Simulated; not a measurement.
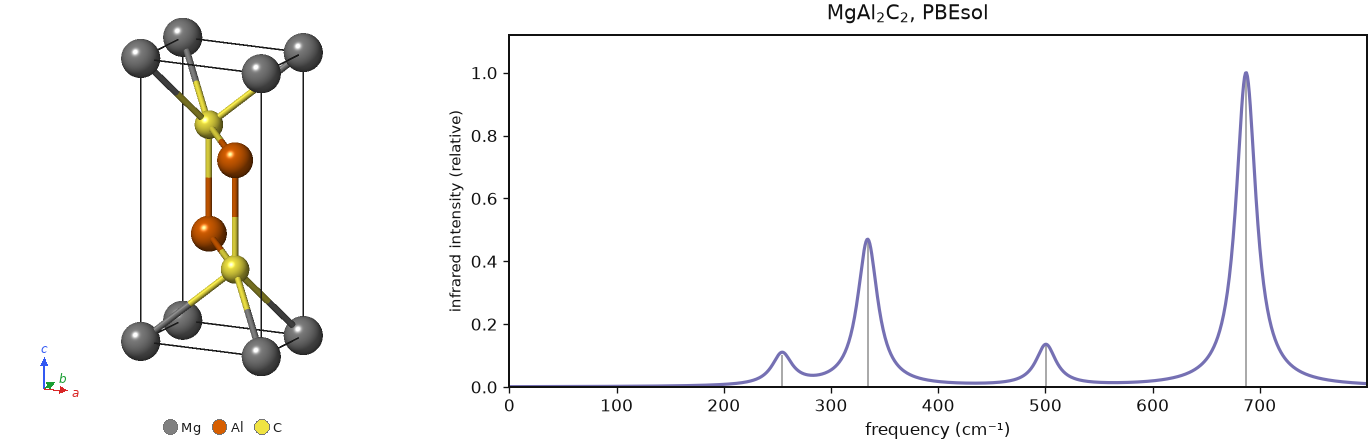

How it was computed, with an electronic-structure code: infrared-active and silent optical phonons at the zone centre of an insulator with atoms at rest in the given cell, intensity summed over the level, zero macroscopic field, imaginary frequencies are negative, field response on a mesh refined by the program; PAW. Level: PBEsol, no spin polarisation.

wave cutoff 420 eV; k mesh 12×12×6; occupations fixed; pressure 8 GPa.

Structure:
```xyz
5
Lattice="3.3286 0.0000 0.0000 -1.6643 2.8827 0.0000 0.0000 0.0000 5.6281" Properties=species:S:1:pos:R:3 pbc="T T T"
Mg    0.0000    0.0000    0.0000
Al    0.0000    1.9218    1.9642
Al    1.6643    0.9609    3.6640
C     0.0000    1.9218    4.1331
C     1.6643    0.9609    1.4951
```

Figure. Infrared spectrum of the zone-centre phonons for MgAl₂C₂, space group P-3m1 (No. 164). Lines are broadened by Lorentzians of 23 cm⁻¹ full width; the spectrum is scaled to its strongest line. These are zero-field (TO) frequencies; inactive modes don't show. The conventional cell is drawn beside the plot.

The strongest infrared line is at 687.2 cm⁻¹, followed by 334.2 (47 % of it), 500.5 (13 % of it) and 254.4 (10 % of it).

Cost: the PBEsol phonon run behind this needed 5.4 min on one thread of Arm Neoverse V1, with a peak memory of 1.4 GiB. The command was `dft run input.yaml --threads 1 --pin off --max-ram 3072MiB --backend cpu --events-out ev --progress --plain --runs-dir out`. The host was shared, and the program was a development build.
